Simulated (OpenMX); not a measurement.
## ZrC: 7 runs along one coordinate

System: ZrC (Fm-3m, 2 atoms in the cell).
Method: Kohn-Sham DFT of a periodic cell, PBE, OpenMX 2013 PBE set, no spin polarisation (OpenMX 3.8.5).

The 7 runs differ only in the geometry, by an even scaling of the cell at fixed fractional positions. The structure derives from an entry of the Crystallography Open Database.

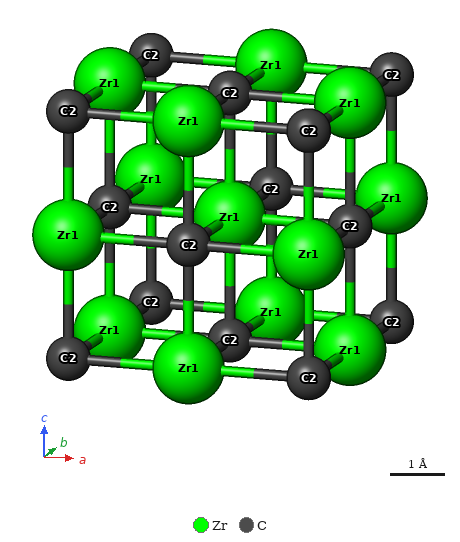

Figure 1. The structure of run 4 (ball-and-stick view of the cell 4 times as large as that of the calculation, set on its symmetry axes, seen slightly off an axis; atoms are numbered from 1 in the order of the input).

### Input of run 4
```
System.CurrrentDirectory             ./
System.Name                          ZrC
DATA.PATH                            ./DFT_DATA13
level.of.stdout                      1
level.of.fileout                     0
Species.Number                       2
<Definition.of.Atomic.Species
  Zr  Zr7.0-s3p2d2           Zr_PBE13
  C   C6.0-s2p2d1            C_PBE13
Definition.of.Atomic.Species>

Atoms.Number                         2
Atoms.SpeciesAndCoordinates.Unit     FRAC
<Atoms.SpeciesAndCoordinates
    1  Zr    0.5000000000    0.5000000000    0.5000000000   6.000  6.000
    2  C     0.0000000000    0.0000000000    0.0000000000   2.000  2.000
Atoms.SpeciesAndCoordinates>

Atoms.UnitVectors.Unit               Ang
<Atoms.UnitVectors
     0.0000000000    2.3650000000    2.3650000000
     2.3650000000    0.0000000000    2.3650000000
     2.3650000000    2.3650000000    0.0000000000
Atoms.UnitVectors>

scf.XcType                           GGA-PBE
scf.SpinPolarization                 off
scf.ElectronicTemperature            580.226
scf.energycutoff                     400.0
scf.maxIter                          100
scf.EigenvalueSolver                 band
scf.Kgrid                            11 11 11
scf.Mixing.Type                      rmm-diisk
scf.Init.Mixing.Weight               0.05
scf.Min.Mixing.Weight                0.001
scf.Max.Mixing.Weight                0.3
scf.Mixing.History                   25
scf.Mixing.StartPulay                8
scf.criterion                        1.0e-8
scf.stress.tensor                    on
MD.Type                              nomd
```

Command:
```bash
openmx ZrC.dat -nt 1 > ZrC.std
```

Run 6 has the same physical settings and fractional positions; its lattice vectors (Å) are:
```
   0.000000    2.396122    2.396122
   2.396122    0.000000    2.396122
   2.396122    2.396122    0.000000
```

### Results, with one run withheld

| run | volume per atom (Å³) | free energy per atom, from the lowest run given (meV) |
| --- | --- | --- |
| 1 | 12.434 | 26.90 |
| 2 | 12.699 | 9.45 |
| 3 | 12.963 | 0.82 |
| 4 | 13.228 | 0.00 |
| 5 | 13.493 | 6.29 |
| 6 | 13.757 | ? |
| 7 | 14.022 | 37.01 |

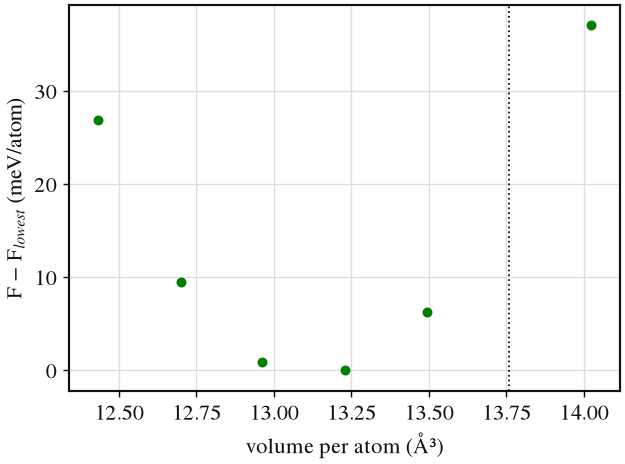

Figure 2. Free energy per atom of the runs given; the dotted line marks run 6.

Estimate the energy of run 6 from the others.

A cubic polynomial in V^(−2/3) (the Birch–Murnaghan form), fitted to the 6 runs given, misses them by at most 0.02 meV per atom. With x = V^(−2/3) − 0.17974 Å⁻², it reads F = −0.55437 − 2.6564 x + 6.2896e+05 x² + 8.5073e+05 x³ (meV per atom). At run 6 it gives 18.80 meV per atom, and the run itself gives 18.77. The fit has its minimum at 13.123 Å³ per atom, where V d²F/dV² gives 221 GPa: the bulk modulus at this level, since symmetry fixes the shape and the positions.

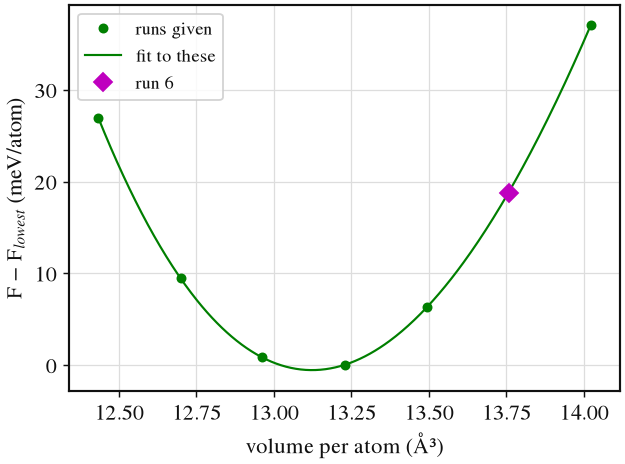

Figure 3. The fit and the withheld run.

### Some lines of the output (run 6)
```
[...]
  Cell_Volume =    185.674933689055 (Bohr^3)
        Total energy (Hartree) at MD = 1
   kloop=0
   kloop=1
   kloop=665
```

Notes: With a small basis of atomic orbitals these values can differ much from converged plane-wave results.

Timing: 7 timed runs behind this (PBE single point; inputs of 2 atoms) needed 58 to 66 s of wall time each (median 60 s), on one thread of Arm Neoverse V2. The hosts were shared, so the times are rough.
